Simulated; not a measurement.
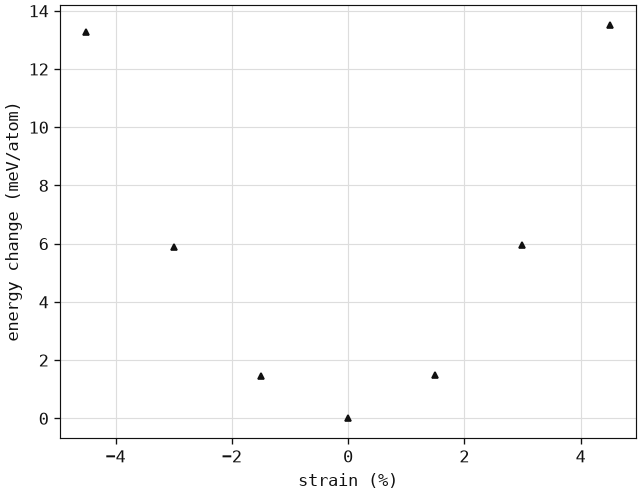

The plot gives the computed energy change against strain for Ni₃Ge, space group Pm-3m (No. 221).

The given structure:
```
CELL_PARAMETERS angstrom
3.52491 0.00000 0.00000
0.00000 3.52491 0.00000
0.00000 0.00000 3.52491
ATOMIC_POSITIONS crystal
Ni 0.50000 0.00000 0.50000
Ni 0.00000 0.50000 0.50000
Ni 0.50000 0.50000 0.00000
Ge 0.00000 0.00000 0.00000
```

Calculation: energy, stress and cell of a relaxed crystal along a series of strains, atoms and what the cell freedom names relaxed within the symmetry; stress is positive in compression; plane waves with PAW datasets, Γ-centred k mesh; energies extrapolated to zero smearing. Level: PBEsol, no spin polarisation.

wave cutoff 420 eV; k mesh 14×14×14; occupations Gaussian; smearing width 0.1 eV; strain kind uniaxial along a; cell freedom lengths b and c free, angles held.

From this curve and the settings, what does the calculation give for the volume change, c/a and stress xx at the same points?

The volume change rises from −1.09 % at strain −4.5 % to 1.62 % at 4.5 %. The c/a falls from 1.0657 at strain −4.5 % to 0.9437 at 4.5 %. The stress xx falls from 8.34 GPa at strain −4.5 % to −9.21 GPa at 4.5 %, and changes sign near 0.0 %.

```csv
strain (%),volume change (%),c/a,stress xx (GPa)
-4.5,-1.09,1.0657,8.34
-3.0,-0.79,1.0426,5.73
-1.5,-0.42,1.0208,2.92
0.0,0.00,1.0000,0.00
1.5,0.48,0.9803,-3.00
3.0,1.02,0.9615,-6.08
4.5,1.62,0.9437,-9.21
```

Limits of the calculation: no spin polarisation, a magnetic state may lie lower.

Wall times with 4 atoms in the input: PBEsol single point, 7.8 s on one thread of AMD EPYC 7R43 (Zen 3); PBEsol cell relaxation (6 runs), 87 s to 1.9 min each on one thread of Arm Neoverse V2. Launch command: `dft run input.yaml --threads 1 --pin off --max-ram 2560MiB --backend cpu --events-out ev --progress --plain --runs-dir out`. This isn't a like-for-like benchmark. The hosts were shared with other jobs. The program was a development build.
